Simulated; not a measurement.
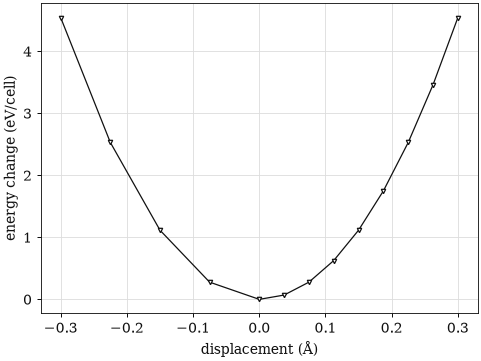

The figure shows the energy change against displacement for SiO₂, space group P3_221 (No. 154).

Starting cell:
```xyz
9
Lattice="4.9153 0.0000 0.0000 -2.4576 4.2568 0.0000 0.0000 0.0000 5.4221" Properties=species:S:1:pos:R:3 pbc="T T T"
Si    2.2911    0.0000    3.6147
Si   -1.1456    1.9842    1.8074
Si    1.3121    2.2726    0.0000
O     0.3387    1.7459    1.1941
O     0.7763    3.6771    4.8088
O    -1.1150    3.0905    3.0015
O     1.3426    1.1663    4.2280
O     2.7964    2.5109    0.6133
O     3.2339    0.5796    2.4206
```

Method: all atoms of one element of a crystal moved along a line, all else fixed, by plane-wave density functional theory with PAW datasets, free energies less that of the undisturbed cell; scalar-relativistic. Level: PBE with D3(BJ), no spin polarisation.

wave cutoff 420 eV; k mesh 6×6×4; occupations Gaussian; smearing width 0.05 eV; k shift (0, 0, 0) (mesh steps); start relaxed; moved element Si; direction (0, 0, 1) (Cartesian unit vector).

The points at displacement −0.225, −0.075, 0.15 and 0.3 follow from computed ones by symmetry.

**Is the given structure stable along this path?**

Yes: the energy rises on both sides of the starting structure, which is therefore a minimum along this path.

**What does the calculation give for the harmonic force constant k (E = k x²/2 near the start)?**

98.5 eV/Å².

The computed values:

| displacement (Å) | energy change (eV/cell) |
| --- | --- |
| −0.3000 | 4.54 |
| −0.2250 | 2.53 |
| −0.1500 | 1.12 |
| −0.0750 | 0.28 |
| 0.0000 | 0.00 |
| 0.0375 | 0.07 |
| 0.0750 | 0.28 |
| 0.1125 | 0.63 |
| 0.1500 | 1.12 |
| 0.1875 | 1.75 |
| 0.2250 | 2.53 |
| 0.2625 | 3.46 |
| 0.3000 | 4.54 |

Cost: 9 of the runs behind this (PBE+D3(BJ) single point; inputs of 9 atoms) took 2.5 to 4.1 s of wall time each (median 3 s), on 2 threads of Intel Xeon 6975P-C (Granite Rapids) or Intel Xeon Platinum 8488C (Sapphire Rapids). Launch command: `dft run input.yaml --threads 2 --pin off --max-ram 5120MiB --backend cpu --events-out ev --progress --plain --runs-dir out`. The hosts were shared, so the times are rough. The program was a development build.
